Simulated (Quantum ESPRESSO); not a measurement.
## Energy of ZrPt along an even scaling of the cell

System: ZrPt (2 atoms in the cell).
Method: Kohn-Sham DFT of a periodic cell, PBE, SSSP 1.3 efficiency PBE, no spin polarisation (Quantum ESPRESSO 7.5).

The 7 runs differ only in the geometry, by an even scaling of the cell at fixed fractional positions. The structure derives from a Materials Project entry.

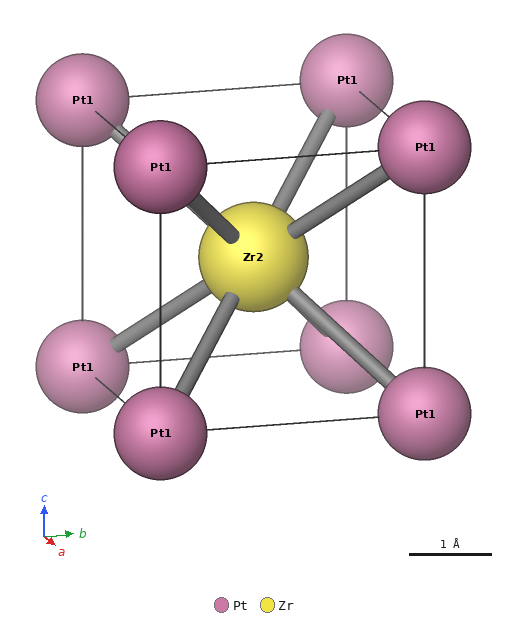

Figure 1. The structure of run 4 (ball-and-stick view of the cell of the calculation, seen slightly off an axis; atoms are numbered from 1 in the order of the input).

**Input file of run 4**
```
&CONTROL
  calculation = 'scf'
  prefix = 'pwscf'
  outdir = './tmp'
  pseudo_dir = './pseudo'
  tprnfor = .true.
  tstress = .true.
  disk_io = 'low'
/
&SYSTEM
  ibrav = 0
  nat = 2
  ntyp = 2
  ecutwfc = 55
  ecutrho = 440
  nbnd = 21
  occupations = 'smearing'
  smearing = 'fd'
  degauss = 0.00367493
/
&ELECTRONS
  conv_thr = 4d-10
  electron_maxstep = 120
  mixing_beta = 0.5
/
ATOMIC_SPECIES
Pt   195.0840 pt_pbe_v1.4.uspp.F.UPF
Zr    91.2240 Zr_pbe_v1.uspp.F.UPF
CELL_PARAMETERS angstrom
   3.3601110000    0.0000000000    0.0000000000
   0.0000000000    3.3601110000    0.0000000000
   0.0000000000    0.0000000000    3.3601110000
ATOMIC_POSITIONS crystal
Pt     0.0000000000    0.0000000000    0.0000000000
Zr     0.5000000000    0.5000000000    0.5000000000
K_POINTS automatic
8 8 8 0 0 0
```

**File pp_density.in of run 4**
```
&INPUTPP
  prefix = 'pwscf'
  outdir = './tmp'
  filplot = 'density.dat'
  plot_num = 0
/
&PLOT
  nfile = 1
  filepp(1) = 'density.dat'
  iflag = 3
  output_format = 6
  fileout = 'density.cube'
/
```

**File pp_potential.in of run 4**
```
&INPUTPP
  prefix = 'pwscf'
  outdir = './tmp'
  filplot = 'potential.dat'
  plot_num = 11
/
&PLOT
  nfile = 1
  filepp(1) = 'potential.dat'
  iflag = 3
  output_format = 6
  fileout = 'potential.cube'
/
```

Command:
```bash
OMP_NUM_THREADS=1 pw.x -in pw.in > pw.out
OMP_NUM_THREADS=1 pp.x -in pp_density.in > pp_density.out
OMP_NUM_THREADS=1 pp.x -in pp_potential.in > pp_potential.out
```

Run 2 has the same physical settings and fractional positions; its lattice vectors (Å) are:
```
   3.314699    0.000000    0.000000
   0.000000    3.314699    0.000000
   0.000000    0.000000    3.314699
```

**Results, with one run withheld**

```csv
run,volume per atom (Å³),"free energy per atom, from the lowest run given (meV)",pressure (GPa)
1,17.830,33.64,10.79
2,18.210,?,?
3,18.589,2.21,2.61
4,18.968,0.00,−0.85
5,19.348,5.53,−3.94
6,19.727,18.02,−6.73
7,20.107,36.75,−9.22
```

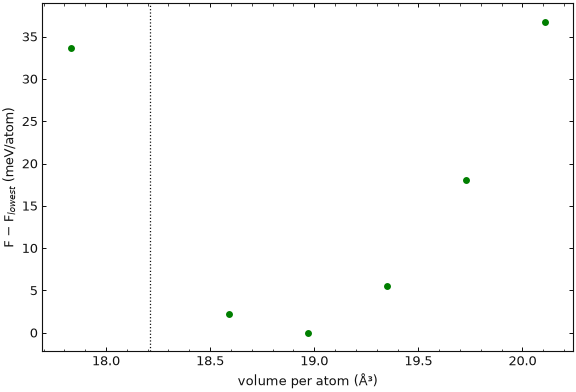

Figure 2. Free energy per atom of the runs given; the dotted line marks run 2.

Estimate the energy of run 2 from the others.

A cubic polynomial in V^(−2/3) (the Birch–Murnaghan form), fitted to the 6 runs given, misses them by at most 0.01 meV per atom. With x = V^(−2/3) − 0.14010 Å⁻², it reads F = 0.75111 − 2067.3 x + 1.1075e+06 x² + 1.9033e+06 x³ (meV per atom). At run 2 it gives 13.07 meV per atom, and the run itself gives 13.09. The slope of the fit gives a pressure −dF/dV of 6.55 GPa there, and the run prints 6.47 GPa. The two needn't agree exactly: the fit is approximate, and the printed stress carries an error of its own. The fit has its minimum at 18.881 Å³ per atom, where V d²F/dV² gives 167 GPa: the bulk modulus at this level, since symmetry fixes the shape and the positions.

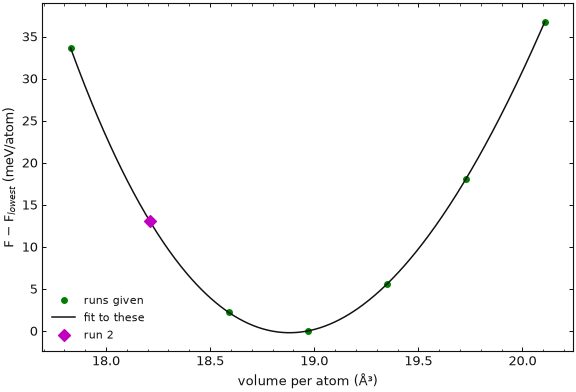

Figure 3. The fit and the withheld run.

**Some lines of the output (run 2)**
```
[...]
     total energy              =    -309.85891865 Ry
     total energy              =    -309.98419392 Ry
     total energy              =    -309.98190072 Ry
     total energy              =    -309.98356232 Ry
     total energy              =    -309.98357527 Ry
     total energy              =    -309.98357551 Ry
     total energy              =    -309.98357509 Ry
     total energy              =    -309.98357531 Ry
     total energy              =    -309.98357532 Ry
     the Fermi energy is    18.8333 ev
!    total energy              =    -309.98357532 Ry
     The total energy is F=E-TS. E is the sum of the following terms:
     Computing stress (Cartesian axis) and pressure
          total   stress  (Ry/bohr**3)                   (kbar)     P=       64.69
```

Notes on the run: negative rho. Spin–orbit coupling is left out, which matters for Pt.

Time and hardware: 7 timed runs behind this (PBE single point; inputs of 2 atoms) needed 52 to 73 s of wall time each (median 56 s), on one thread of AMD EPYC 7571. The hosts were shared, so the times are rough.
